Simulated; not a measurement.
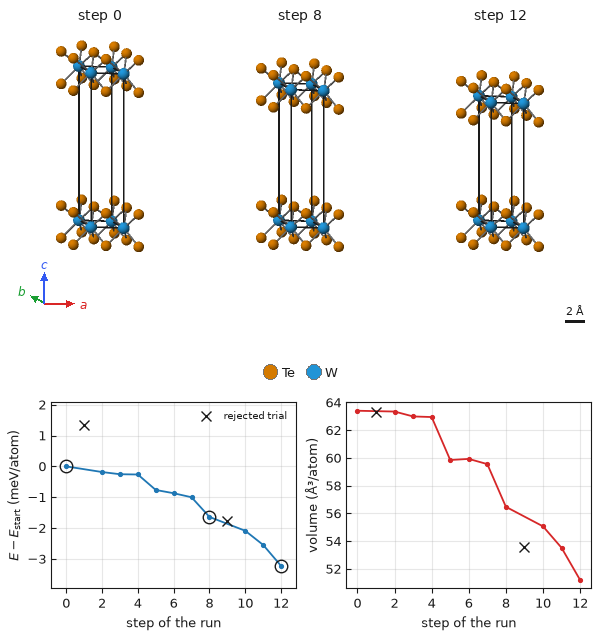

Frames of a relaxation of solid Te₂W (set up in P-6m2), marked on the history of the run. Style: ball-and-stick. Shown: the cell of the calculation, slightly off an axis.

Case: biaxial strain in the a-b plane of +2.0 %; c and atoms relaxed.

Computed with DFT PBE+D3(BJ), scalar-relativistic, plane waves, PAW.

Input file:
```yaml
crystal:
  lattice:
    - [3.5795234172, 0.0, 0.0]
    - [-1.7897617086, 3.0999582127, 0.0]
    - [0.0, 0.0, 17.1422228962]
  atoms:
    - { symbol: Te, position: [0.3333333333, 0.6666666667, 0.8948511391] }
    - { symbol: Te, position: [0.3333333333, 0.6666666667, 0.1051488609] }
    - { symbol: W, position: [0.0, 0.0, 0.0] }
basis:
  ecutwfc: 420
kpoints:
  mp_grid: { grid: [12, 12, 2] }
hamiltonian:
  xc: pbe
  dispersion: d3bj
scf:
  occupations: { method: gaussian, width: 0.02 }
output:
  forces: true
  stress: true
  eigenvalues: true
  write_density: true
  write_potential: true
  elf: true
  volumetric_format: npy
relax:
  adjacent_minimum: "off"
  f_tol: 0.008
  max_steps: 40
  cell: { stress_tol: 0.015, fix: [a, b, gamma] }
```

Command:
```bash
dft run input.yaml --threads 1 --pin off --max-ram 2560MiB --backend cpu --events-out ev --progress --plain --runs-dir out
```

Describe the path.

The run was cut off at its time limit before the relaxation converged, so the last structure is only a point on the way. The energy falls by 3.2 meV per atom in 10 accepted moves (12 points after the start). The largest force component goes from 0.086 to 0.099 eV/Å. The pressure goes from −0.95 to −0.78 GPa. The line search rejected the trial steps at points 1, 9 of the run, counted from 0. The largest moves relative to the cell, 0.33 Å, are those of Te1 and Te2. Te1 goes along −c. W stays in place. The drawn cell changes as follows: a = b unchanged at 3.580 Å, c 17.142 → 13.843 Å (−19.2 %); the volume changes by −19.2 %. Some distances before and after: Te1–W3 2.742 → 2.734 Å. The space group stays P-6m2 (No. 187). From step 0 to 8: Te atoms move most (0.19 Å), volume −10.9 %, energy −1.6 meV per atom. From step 8 to 12: Te atoms move most (0.17 Å), volume −9.3 %, energy −1.6 meV per atom.

```
step  E − E(0), meV/atom  largest force component, eV/Å  pressure, GPa  volume, Å³/atom      note
   0                0.00                         0.0858          -0.95           63.405          
   1                1.35                         0.2622          -0.33           63.348  rejected
   2               -0.18                         0.0013          -0.80           63.347          
   3               -0.25                         0.0010          -0.80           62.994          
   4               -0.26                         0.0020          -0.79           62.952          
   5               -0.76                         0.0864          -0.68           59.854          
   6               -0.87                         0.0446          -0.76           59.933          
   7               -1.00                         0.0016          -0.84           59.557          
   8               -1.64                         0.0658          -0.76           56.478          
   9               -1.77                         0.1896          -0.55           53.567  rejected
  10               -2.09                         0.0363          -0.84           55.071          
  11               -2.55                         0.0440          -0.85           53.524          
  12               -3.23                         0.0986          -0.78           51.202
```

The PBE+D3(BJ) cell relaxation behind this (3 atoms in its input) was stopped at its time limit after 4.4 min of wall time on one thread of Intel Xeon Platinum 8259CL (Skylake/Cascade Lake), with a peak memory of 0.52 GiB. The host was shared with other jobs. The program was a development build.
